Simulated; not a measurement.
System: BN, space group P6_3/mmc (No. 194).

Structure:
```
CELL_PARAMETERS angstrom
2.50399 0.00000 0.00000
-1.25200 2.16852 0.00000
0.00000 0.00000 6.66120
ATOMIC_POSITIONS crystal
B 0.33333 0.66667 0.25000
B 0.66667 0.33333 0.75000
N 0.33333 0.66667 0.75000
N 0.66667 0.33333 0.25000
```

Calculation: one atom of a crystal moved along a line, all else fixed, by plane-wave density functional theory with PAW datasets, free energies less that of the undisturbed cell; scalar-relativistic. Level: r2SCAN, no spin polarisation.

```tsv
setting	value
wave cutoff	500 eV
k mesh	12×12×4
occupations	Gaussian
smearing width	0.05 eV
k shift	(0, 0, 0) (mesh steps)
start	as given
moved atom	3
direction	(-0.866, -0.5, 0) (Cartesian unit vector)
```

Describe the result: the energy change against displacement. The displacement takes the values −0.1000, −0.0667, −0.0333, 0.0000, 0.0167, 0.0333, 0.0500, 0.0667, 0.0833, 0.1000 Å.

The energy rises on both sides of the starting structure, which is therefore a minimum along this path. The energy change is 0.1872 eV/cell at displacement −0.1000 Å and 0.2315 eV/cell at 0.1000 Å; the lowest computed point is at displacement 0.0000 Å (0.0000 eV/cell), in a single well. The harmonic force constant k (E = k x²/2 near the start) is 41.7 eV/Å².

| displacement (Å) | energy change (eV/cell) |
| --- | --- |
| −0.1000 | 0.1872 |
| −0.0667 | 0.0864 |
| −0.0333 | 0.0223 |
| 0.0000 | 0.0000 |
| 0.0167 | 0.0059 |
| 0.0333 | 0.0239 |
| 0.0500 | 0.0549 |
| 0.0667 | 0.0994 |
| 0.0833 | 0.1578 |
| 0.1000 | 0.2315 |

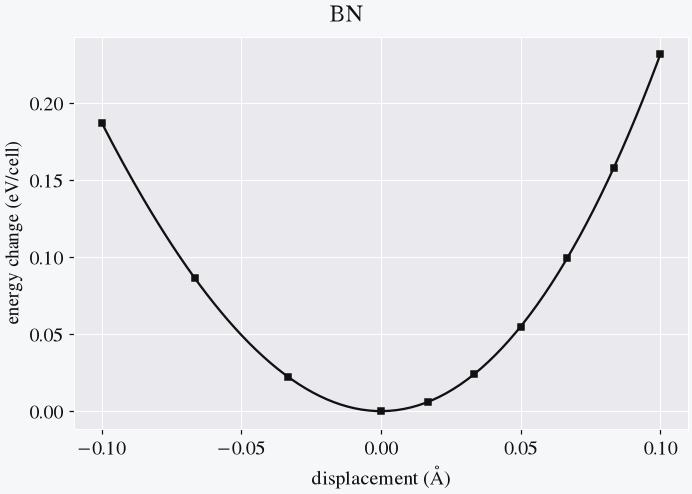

Note: reference crystal is not relaxed.

Timing: 10 of the runs behind this (r2SCAN single point; inputs of 4 atoms) needed 4.7 to 8.9 s of wall time each (median 5.7 s), on 1 to 2 threads of Intel Xeon at 2.5 GHz (Skylake/Cascade Lake) or virtual AMD Turin (Zen 5). Launch command of the longest: `dft run input.yaml --threads 1 --pin off --max-ram 2560MiB --backend cpu --events-out ev --progress --plain --runs-dir out`. The hosts were shared, so the times are rough. The program was a development build.
